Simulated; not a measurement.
# Al$_{2}$O$_{3}$: geometry relaxation (part 2 of 2)

Al$_{2}$O$_{3}$ (R-3c, 10 atoms in the cell); DFT PBE, scalar-relativistic, plane waves, PAW, no spin polarisation; cutoff 420 eV, 6×6×6 k-mesh, Gaussian smearing of 0.02 eV. The structure derives from an entry of the Crystallography Open Database.

Geometry of the input (Å; fractional positions):
```
2.3803  1.3742  4.3319
-2.3803  1.3742  4.3319
0.0000  -2.7485  4.3319
Al 0.3522  0.3522  0.3522
Al 0.1478  0.1478  0.1478
Al 0.6478  0.6478  0.6478
Al 0.8522  0.8522  0.8522
O  0.5567  0.9433  0.2500
O  0.2500  0.5567  0.9433
O  0.9433  0.2500  0.5567
O  0.4433  0.0567  0.7500
O  0.7500  0.4433  0.0567
O  0.0567  0.7500  0.4433
```

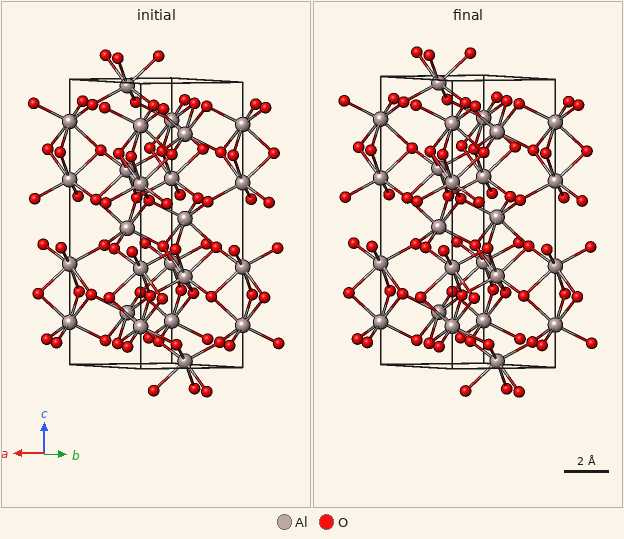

Figure 1. Before (left) and after (right) the relaxation, at one scale (ball-and-stick view of the cell 3 times as large as that of the calculation, set on its symmetry axes, with bonded neighbours outside it, seen at an oblique angle). After 5 geometry steps the energy has fallen by 5.7 meV per atom. Largest force component: 0.029 eV/Å at the start, 0.00058 eV/Å at the end. Pressure: 7.34 GPa at the start and 0.02 GPa at the end. 1 further SCF at an unchanged geometry re-selected the plane-wave basis for the new cell. No atom moves by more than 0.005 Å relative to the cell. The volume changes by +3.0 %, with a = b 4.761 → 4.809 Å (+1.0 %), c 12.996 → 13.123 Å (+1.0 %). Among the contacts that change: Al1–O10 1.854 → 1.874 Å, Al1–O5 1.973 → 1.991 Å. The space group stays R-3c (No. 167). The energy change given includes the shifts at the re-selections in mid-walk, which come without any move. A last SCF at the same geometry on a re-selected plane-wave basis shifts the energy by −0.1 meV per atom. (Atoms are counted from 1 in the order of the input.)

```
basis re-selected at this cell: Δ(F+E_penalty+E_count) = -6.030e-4 eV, ΔP = +0.006 GPa vs the last step (what re-selecting the basis moved, of the pressure what is left beyond the Pulay correction that the steps carried, after the strain that the cell walked since its last selection, with what the two solves' SCF thresholds leave and, on support functions, any second-order correction that the steps lacked; it is no measure of the basis error at this ecutwfc). This SCF's stress stands 2.06e-2 GPa from its target on what of the cell is left free (relax.cell.stress_tol is 5.00e-2 GPa) and its largest allowed force component is 5.84e-4 eV/Å (relax.f_tol is 5.00e-3 eV/Å): within both
SCF converged after 5 iterations
Free energy (F): -5569.608867 eV
Harris-Foulkes:  -5569.608867 eV  (|F-HF|=5.00e-11)
Internal energy: -5569.608867 eV  (E = F + TS)
E sigma→0 (E₀):  -5569.608867 eV
Fermi energy:    10.285358 eV
--- Per-component energies (eV) ---
  E_band       = 52.959514
  E_kinetic    = 1178.344515
  E_local      = -2008.438334  (includes V_loc(G=0)·N_el)
  E_nonlocal   = 323.392112
  E_hartree    = 743.806202
  E_xc         = -612.294259
  E_vxc        = -695.392643  (∫ρ·V_xc dr)
  E_paw        = -2820.981467  (= ΣΔE_a)
  E_vpaw       = -232.573629  (= ΣTr[D̂ρ^β])
  E_aug_tail   = 0.015143  (compensation charges beyond the density's cutoff)
  E_ewald      = -2373.452778
  E_smearing   = -0.000000  (= −TS)
  E_closure    = -0.000000  (closes the sum)
  Σ components = -5569.608867   (vs F -5569.608867, Δ=0.00e0)
--- Forces (eV/Å), atoms counted from 1 ---
  atom   1  Al     0.00000000    -0.00000000     0.00058402
  atom   2  Al     0.00000000     0.00000000    -0.00058402
  atom   3  Al    -0.00000000     0.00000000    -0.00058402
  atom   4  Al    -0.00000000    -0.00000000     0.00058402
  atom   5  O      0.00047225     0.00000000    -0.00000000
  atom   6  O     -0.00023613     0.00040898     0.00000000
  atom   7  O     -0.00023613    -0.00040898    -0.00000000
  atom   8  O     -0.00047225    -0.00000000     0.00000000
  atom   9  O      0.00023613    -0.00040898    -0.00000000
  atom  10  O      0.00023613     0.00040898     0.00000000
  max |Σ_I F_I| component: 1.04e-17 eV/Å
--- Stress (GPa, compression-positive) ---
        0.016526       0.000000      -0.000000
        0.000000       0.016526      -0.000000
       -0.000000      -0.000000       0.020623
  P = ⅓ Tr σ = 0.0179 GPa (0.179 kbar)
--- Band table (eV; the first three rows and the last of 32) ---
  k-point 0: bands = ["-11.6322", "-9.4200", "-9.1585", "-9.1585", "-8.8570", "-8.8570", "0.6280", "1.5892", "1.9874", "1.9874", "3.0757", "3.2042", "3.2042", "4.1851", "4.4736", "5.9889", "5.9889", "6.1269", "6.1269", "6.8998", "6.8998", "7.3290", "7.3290", "7.3600", "13.2107", "16.2833", "17.7515", "18.6462", "18.6462", "18.7968", "19.5291", "19.5291", "19.6193", "20.5182"]
  k-point 1: bands = ["-11.4950", "-9.4892", "-9.2339", "-9.1842", "-8.9213", "-8.8668", "0.7763", "1.3619", "1.8045", "2.5526", "2.5811", "3.1421", "4.0400", "4.7119", "4.7535", "5.5187", "5.8851", "6.0224", "6.1892", "6.5215", "6.7163", "7.0342", "7.2927", "7.3173", "13.8463", "16.7770", "17.3556", "18.3198", "18.3431", "18.6522", "19.6332", "19.7588", "20.0613", "20.0745"]
  k-point 2: bands = ["-11.1057", "-9.9221", "-9.2097", "-9.1822", "-9.0571", "-8.9275", "0.9638", "1.4112", "1.6318", "2.4471", "3.2059", "3.6556", "4.4106", "5.0381", "5.1490", "5.2540", "5.5725", "5.7028", "5.9665", "6.0430", "6.5584", "6.8440", "7.1540", "7.1922", "15.1631", "16.8831", "17.2582", "17.5586", "18.0604", "18.6034", "19.4273", "19.5909", "20.0543", "20.6185"]
  k-point 31: bands = ["-10.6800", "-10.6800", "-9.0254", "-9.0254", "-9.0254", "-9.0254", "1.9039", "1.9039", "3.0681", "3.0681", "3.0681", "3.0681", "3.3639", "3.3639", "5.1874", "5.1874", "5.4430", "5.4430", "5.4430", "5.4430", "7.0080", "7.0080", "7.0080", "7.0080", "15.7171", "15.7171", "18.2303", "18.2303", "19.4517", "19.4517", "19.8439", "19.8439", "19.8439", "19.8439"]
--- Relaxed structure (6 steps of the walk, 6 accepted, 2 SCFs on fresh bases) ---
  F+E_penalty+E_count = -5569.60886748 eV   max|allowed force component| = 5.840e-4 eV/Å   (the final SCF, on the basis selected at the relaxed cell)
  cell:  # Å, volume = 87.6024 Å³
    - [2.4043547753020493, 1.3881548767311696, 4.374498328415535]
    - [-2.4043547753020493, 1.3881548767311696, 4.374498328415535]
    - [-6.479964848402085e-35, -2.776309753512831, 4.374498328399512]
  atoms:
    - { symbol: Al, position: [0.35214536319424067, 0.35214536319424067, 0.35214536319424067] }
    - { symbol: Al, position: [0.14785463680575928, 0.14785463680575928, 0.14785463680575928] }
    - { symbol: Al, position: [0.647854636805759, 0.647854636805759, 0.6478546368057593] }
    - { symbol: Al, position: [0.8521453631942407, 0.8521453631942407, 0.8521453631942408] }
    - { symbol: O, position: [0.5561715224545777, 0.9438284775454224, 0.24999999999999994] }
    - { symbol: O, position: [0.24999999999999994, 0.5561715224545776, 0.9438284775454225] }
    - { symbol: O, position: [0.9438284775454224, 0.2499999999999999, 0.5561715224545776] }
    - { symbol: O, position: [0.4438284775454223, 0.05617152245457757, 0.7500000000000002] }
    - { symbol: O, position: [0.75, 0.4438284775454224, 0.05617152245457757] }
    - { symbol: O, position: [0.056171522454577516, 0.75, 0.4438284775454225] }
```

Trajectory as extended XYZ (Å, eV, eV/Å), 8 frames, from step=1 to step=8:
```
10
Lattice="2.3803 1.3742 4.3319 -2.3803 1.3742 4.3319 0.0000 -2.7485 4.3319" Properties=species:S:1:pos:R:3:forces:R:3 step=1 energy=-5569.55087 pressure_GPa=7.34
Al    0.0000    0.0000    4.5765    0.0000   0.0000  -0.0290
Al    0.0000    0.0000    1.9213    0.0000   0.0000   0.0290
Al    0.0000    0.0000    8.4191    0.0000   0.0000   0.0290
Al    0.0000    0.0000   11.0743    0.0000   0.0000  -0.0290
O    -0.9203    1.3742    7.5808   -0.0251   0.0000   0.0000
O    -0.7300   -1.4841    7.5808    0.0125  -0.0217   0.0000
O     1.6503    0.1099    7.5808    0.0125   0.0217   0.0000
O     0.9203   -1.3742    5.4148    0.0251   0.0000   0.0000
O     0.7300    1.4841    5.4148   -0.0125   0.0217   0.0000
O    -1.6503   -0.1099    5.4148   -0.0125  -0.0217   0.0000
10
Lattice="2.3894 1.3795 4.3535 -2.3894 1.3795 4.3535 0.0000 -2.7591 4.3535" Properties=species:S:1:pos:R:3:forces:R:3 step=2 energy=-5569.58312 pressure_GPa=4.00
Al    0.0000    0.0000    4.5983    0.0000   0.0000  -0.0083
Al    0.0000    0.0000    1.9320    0.0000   0.0000   0.0083
Al    0.0000    0.0000    8.4623    0.0000   0.0000   0.0083
Al    0.0000    0.0000   11.1286    0.0000   0.0000  -0.0083
O    -0.9241    1.3795    7.6187   -0.0253   0.0000   0.0000
O    -0.7327   -1.4901    7.6187    0.0127  -0.0219   0.0000
O     1.6568    0.1106    7.6187    0.0127   0.0219   0.0000
O     0.9241   -1.3795    5.4419    0.0253   0.0000   0.0000
O     0.7327    1.4901    5.4419   -0.0127   0.0219   0.0000
O    -1.6568   -0.1106    5.4419   -0.0127  -0.0219   0.0000
10
Lattice="2.4033 1.3875 4.3702 -2.4033 1.3875 4.3702 0.0000 -2.7750 4.3702" Properties=species:S:1:pos:R:3:forces:R:3 step=3 energy=-5569.59322 pressure_GPa=0.13
Al    0.0000    0.0000    4.6164    0.0000   0.0000   0.0087
Al    0.0000    0.0000    1.9389    0.0000   0.0000  -0.0087
Al    0.0000    0.0000    8.4941    0.0000   0.0000  -0.0087
Al    0.0000    0.0000   11.1716    0.0000   0.0000   0.0087
O    -0.9310    1.3875    7.6478   -0.0109   0.0000   0.0000
O    -0.7361   -1.5001    7.6478    0.0054  -0.0094   0.0000
O     1.6671    0.1125    7.6478    0.0054   0.0094   0.0000
O     0.9310   -1.3875    5.4627    0.0109   0.0000   0.0000
O     0.7361    1.5001    5.4627   -0.0054   0.0094   0.0000
O    -1.6671   -0.1125    5.4627   -0.0054  -0.0094   0.0000
10
Lattice="2.4031 1.3874 4.3735 -2.4031 1.3874 4.3735 0.0000 -2.7748 4.3735" Properties=species:S:1:pos:R:3:forces:R:3 step=4 energy=-5569.59300 pressure_GPa=-0.00
Al    0.0000    0.0000    4.6201    0.0000   0.0000   0.0023
Al    0.0000    0.0000    1.9401    0.0000   0.0000  -0.0023
Al    0.0000    0.0000    8.5003    0.0000   0.0000  -0.0023
Al    0.0000    0.0000   11.1803    0.0000   0.0000   0.0023
O    -0.9316    1.3874    7.6536    0.0036   0.0000   0.0000
O    -0.7357   -1.5005    7.6536   -0.0018   0.0031   0.0000
O     1.6673    0.1131    7.6536   -0.0018  -0.0031   0.0000
O     0.9316   -1.3874    5.4668   -0.0036   0.0000   0.0000
O     0.7357    1.5005    5.4668    0.0018  -0.0031   0.0000
O    -1.6673   -0.1131    5.4668    0.0018   0.0031   0.0000
10
Lattice="2.4033 1.3875 4.3726 -2.4033 1.3875 4.3726 0.0000 -2.7751 4.3726" Properties=species:S:1:pos:R:3:forces:R:3 step=5 energy=-5569.59302 pressure_GPa=-0.00
Al    0.0000    0.0000    4.6192    0.0000   0.0000   0.0023
Al    0.0000    0.0000    1.9396    0.0000   0.0000  -0.0023
Al    0.0000    0.0000    8.4985    0.0000   0.0000  -0.0023
Al    0.0000    0.0000   11.1781    0.0000   0.0000   0.0023
O    -0.9316    1.3875    7.6520    0.0006   0.0000   0.0000
O    -0.7359   -1.5005    7.6520   -0.0003   0.0005   0.0000
O     1.6674    0.1130    7.6520   -0.0003  -0.0005   0.0000
O     0.9316   -1.3875    5.4657   -0.0006   0.0000   0.0000
O     0.7359    1.5005    5.4657    0.0003  -0.0005   0.0000
O    -1.6674   -0.1130    5.4657    0.0003   0.0005   0.0000
10
Lattice="2.4033 1.3875 4.3726 -2.4033 1.3875 4.3726 0.0000 -2.7751 4.3726" Properties=species:S:1:pos:R:3:forces:R:3 step=6 energy=-5569.60876 pressure_GPa=0.32
Al    0.0000    0.0000    4.6192    0.0000   0.0000   0.0017
Al    0.0000    0.0000    1.9396    0.0000   0.0000  -0.0017
Al    0.0000    0.0000    8.4985    0.0000   0.0000  -0.0017
Al    0.0000    0.0000   11.1781    0.0000   0.0000   0.0017
O    -0.9316    1.3875    7.6520    0.0003   0.0000   0.0000
O    -0.7359   -1.5005    7.6520   -0.0002   0.0003   0.0000
O     1.6674    0.1130    7.6520   -0.0002  -0.0003   0.0000
O     0.9316   -1.3875    5.4657   -0.0003   0.0000   0.0000
O     0.7359    1.5005    5.4657    0.0002  -0.0003   0.0000
O    -1.6674   -0.1130    5.4657    0.0002   0.0003   0.0000
10
Lattice="2.4044 1.3882 4.3745 -2.4044 1.3882 4.3745 0.0000 -2.7763 4.3745" Properties=species:S:1:pos:R:3:forces:R:3 step=7 energy=-5569.60826 pressure_GPa=0.01
Al    0.0000    0.0000    4.6214    0.0000   0.0000   0.0006
Al    0.0000    0.0000    1.9404    0.0000   0.0000  -0.0006
Al    0.0000    0.0000    8.5021    0.0000   0.0000  -0.0006
Al    0.0000    0.0000   11.1831    0.0000   0.0000   0.0006
O    -0.9321    1.3882    7.6554    0.0005   0.0000   0.0000
O    -0.7361   -1.5013    7.6554   -0.0002   0.0004   0.0000
O     1.6682    0.1131    7.6554   -0.0002  -0.0004   0.0000
O     0.9321   -1.3882    5.4681   -0.0005   0.0000   0.0000
O     0.7361    1.5013    5.4681    0.0002  -0.0004   0.0000
O    -1.6682   -0.1131    5.4681    0.0002   0.0004   0.0000
10
Lattice="2.4044 1.3882 4.3745 -2.4044 1.3882 4.3745 0.0000 -2.7763 4.3745" Properties=species:S:1:pos:R:3:forces:R:3 step=8 energy=-5569.60887 pressure_GPa=0.02
Al    0.0000    0.0000    4.6214    0.0000   0.0000   0.0006
Al    0.0000    0.0000    1.9404    0.0000   0.0000  -0.0006
Al    0.0000    0.0000    8.5021    0.0000   0.0000  -0.0006
Al    0.0000    0.0000   11.1831    0.0000   0.0000   0.0006
O    -0.9321    1.3882    7.6554    0.0005   0.0000   0.0000
O    -0.7361   -1.5013    7.6554   -0.0002   0.0004   0.0000
O     1.6682    0.1131    7.6554   -0.0002  -0.0004   0.0000
O     0.9321   -1.3882    5.4681   -0.0005   0.0000   0.0000
O     0.7361    1.5013    5.4681    0.0002  -0.0004   0.0000
O    -1.6682   -0.1131    5.4681    0.0002   0.0004   0.0000
```

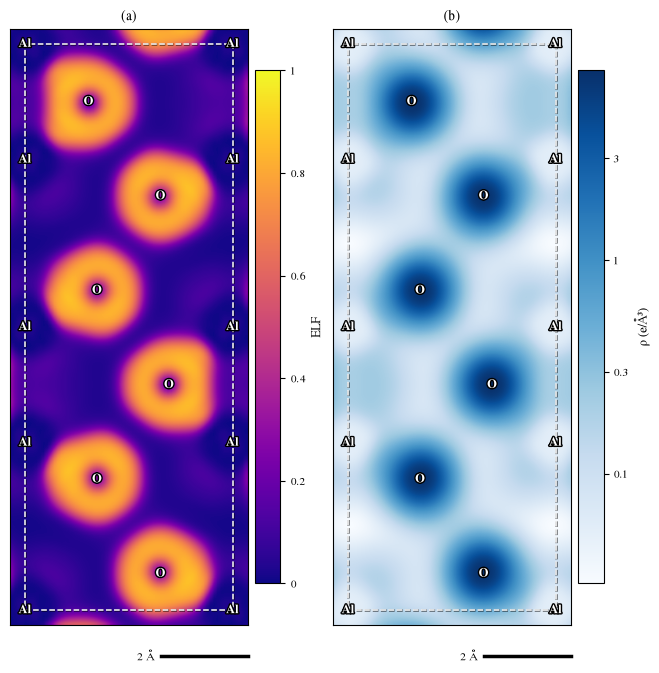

Figure 2. (a) electron localisation function; (b) valence pseudo-density on the (010) plane of the conventional cell. The section cuts through Al and O sites. Al–O (1.87 Å): ρ is about 0.63 e/Å³ halfway; the ELF is about 0.80 at the midpoint. Al–O (1.99 Å): ρ is about 0.49 e/Å³ halfway; the ELF is about 0.75 at the midpoint. Away from the nuclei the density in this plane falls to 0.03 e/Å³ at its lowest. The plotted fields are those of the smooth pseudo-waves, so they aren't physical inside the PAW spheres.

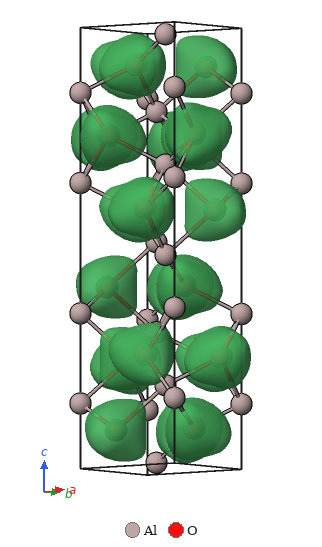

Figure 3. Isosurface of the ELF at 0.65 (green), seen at an oblique angle. Core shells and regions of very low density are left out. Sticks mark near contacts. The outline is the cell set on symmetry axes. Profiles from the grid: Al–O (1.87 Å): the ELF is about 0.80 at the midpoint. Al–O (1.99 Å): the ELF is about 0.75 at the midpoint.

A run of the PBE cell relaxation behind this (10 atoms in its input) took 26 s (wall time) on 2 threads of AMD EPYC 7R43 (Zen 3), with a peak memory of 0.44 GiB. Command: `dft run input.yaml --threads 2 --pin off --max-ram 5120MiB --backend cpu --events-out ev --progress --plain --runs-dir out`. The host was shared with other jobs. The program was a development build.
